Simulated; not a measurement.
# TlI: what the electrons do

Space group Pm-3m.

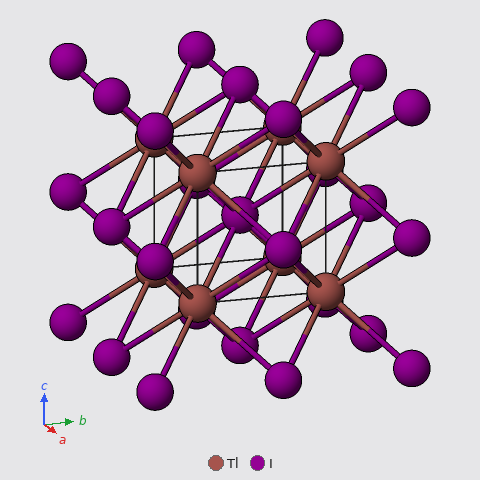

The conventional cell.

```cif
data_structure
_symmetry_space_group_name_H-M 'P 1'
_symmetry_Int_Tables_number 1
_cell_length_a 4.1980
_cell_length_b 4.1980
_cell_length_c 4.1980
_cell_angle_alpha 90.000
_cell_angle_beta 90.000
_cell_angle_gamma 90.000
_cell_volume 73.98
loop_
_atom_site_label
_atom_site_type_symbol
_atom_site_fract_x
_atom_site_fract_y
_atom_site_fract_z
_atom_site_occupancy
Tl1 Tl 0.00000 0.00000 0.00000 1
I1 I 0.50000 0.50000 0.50000 1
```

Computed with DFT PBE, scalar-relativistic, plane waves, PAW.

Core electrons are frozen (PAW), so the maps are meaningful between the atoms, not at the nuclei.

Part 1: Bonding charge

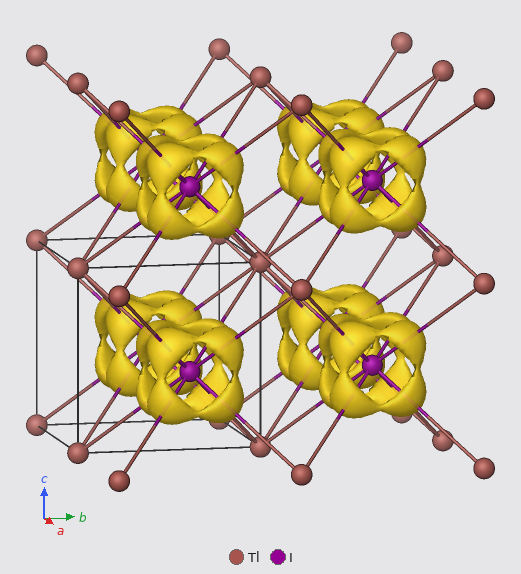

Deformation density (self-consistent density less superposed neutral spherical atoms): yellow surfaces at +0.015, none at −0.015 e/Å³, in the conventional cell, repeated, seen slightly off an axis (the regions close to the nuclei are left out). Cores are masked to 0.9 Å (Tl) and 0.9 Å (I).

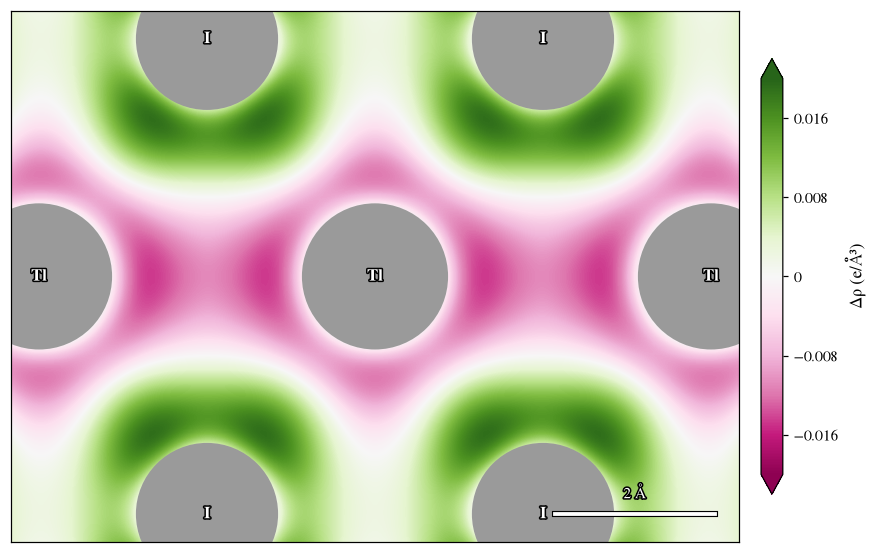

Second picture: a map on the (011) plane of the conventional cell, with grey discs over the atomic cores.

**Read the map: where is density gained and where lost?**

Over the whole cell, outside the masked cores, the largest gain, 0.019 e/Å³, lies 1.2 Å from an iodine nucleus, and the largest loss, 0.015 e/Å³, lies 1.4 Å from a thallium nucleus.
The rearranged charge, half the integral of |Δρ|, is about 0.13 e an atom.
Bader charges: Tl +0.57 and I −0.57 e.

Part 2: Moving an atom

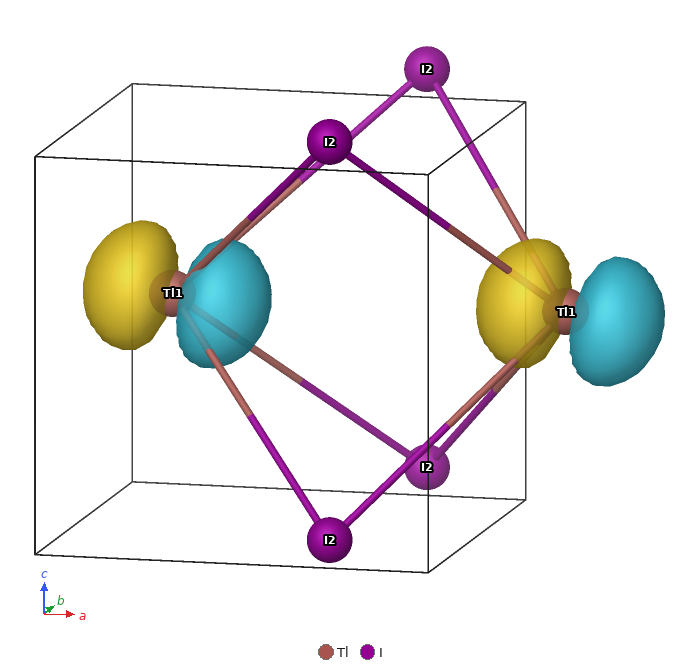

TlI: one atom of the 2-atom cell (and its periodic copies) was moved a little. Density after less density before, yellow at +0.3 and cyan at −0.3 e/Å³, seen slightly off an axis; cell a = 4.20 Å, b = 4.20 Å, c = 4.20 Å, α = 90.00°, β = 90.00°, γ = 90.00°. The lobes lie largely inside the PAW sphere, where the density is a smoothed one.

**Find the displaced atom and its direction.**

Tl1 moved towards the yellow lobe, to the left in the picture. In the run the shift was 0.10 Å roughly along [−1 0 0] in the axes of the cell drawn.

**What restoring force does the calculation give for this move?**

The force on it changes by 0.03 eV/Å along the move, against it: a stiffness of about 0.3 eV/Å² for this sublattice shift.

Part 3: Doping

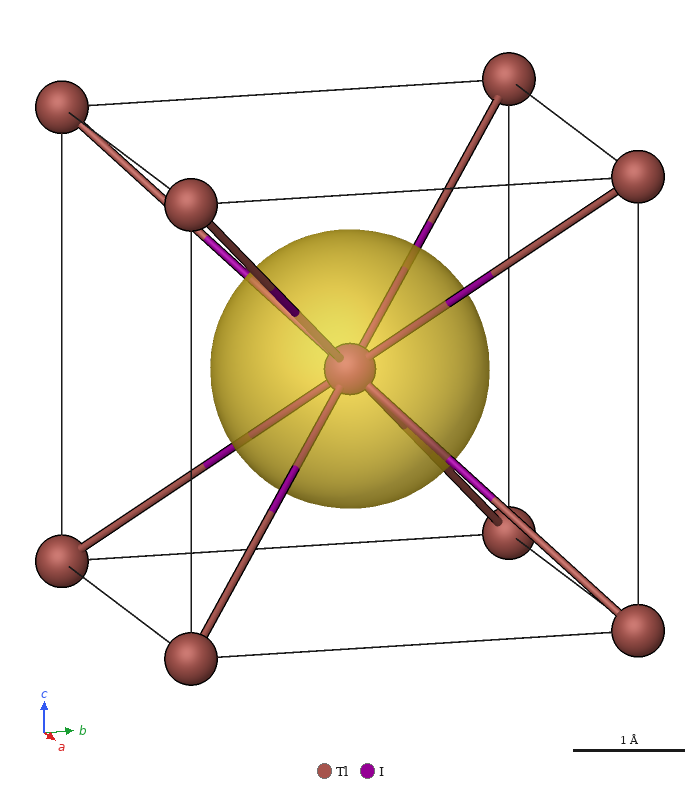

Where the hole sits when 0.25 electron is taken from the 2-atom cell of the calculation (uniform compensating background, atoms fixed); the change of density for each carrier, counted positive where the carrier is: yellow surfaces at +0.03, none at −0.03 1/Å³, in the conventional cell seen slightly off an axis (the regions close to the nuclei are left out). Cores are masked to 0.9 Å (Tl) and 0.9 Å (I).

**Where does the doped charge go?**

Summed over atomic cells sized by the Bader volumes, the hole divides as I about 65 % and Tl about 35 %; the most favoured element is I, which fills 55 % of the volume.
- Over the whole cell, outside the cores, it is densest 1.0 Å from an iodine nucleus.
- The counter-flow of charge adds up to under 0.1 e for each carrier.
- These are shares of the net change, screening included; the states that take the carrier can be more concentrated.
- This is very heavy doping, far beyond the dilute limit.

Part 4: Change of volume

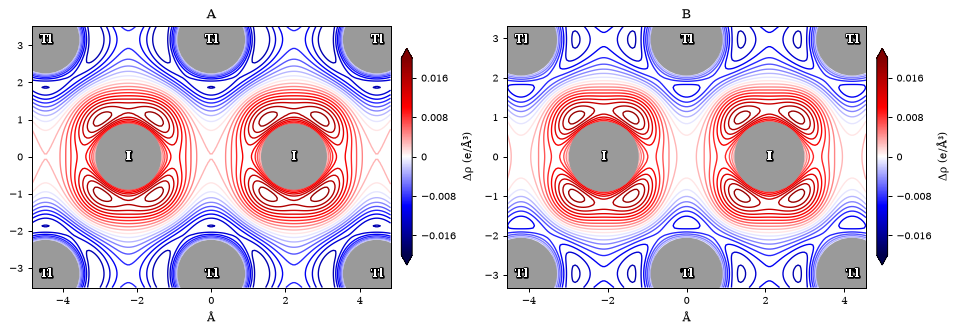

TlI: deformation density on the (011) plane of the conventional cell at two volumes, with the same fractional coordinates and one colour scale. Grey discs cover the cores.

**Which panel is the larger cell, by how much, and what changes?**

A is the larger cell: A has 120 % of the volume of B.
- The pressure is 1.2 GPa in B and −1.5 GPa in A.
- Bader charges in B: Tl +0.57 and I −0.57 e; in A: Tl +0.63 and I −0.63 e.
- The rearranged charge is 0.13 e an atom in B and 0.17 e in A.

Part 5: Putting it together

Charge passes from Tl (Pauling electronegativity 1.62) to I (2.66), the direction that the scale predicts; the Bader charges fall short of whole formal charges, as they usually do. The two pressures give a mean stiffness −ΔP/Δln V of about 15 GPa over this range, with the atoms held at their fractional positions.

Run times: 18 s (base cell), 82 s (moved atom), 17 s (hole) and 22 s (scaled cell), on 1 thread of Arm Neoverse N1, on a shared host.
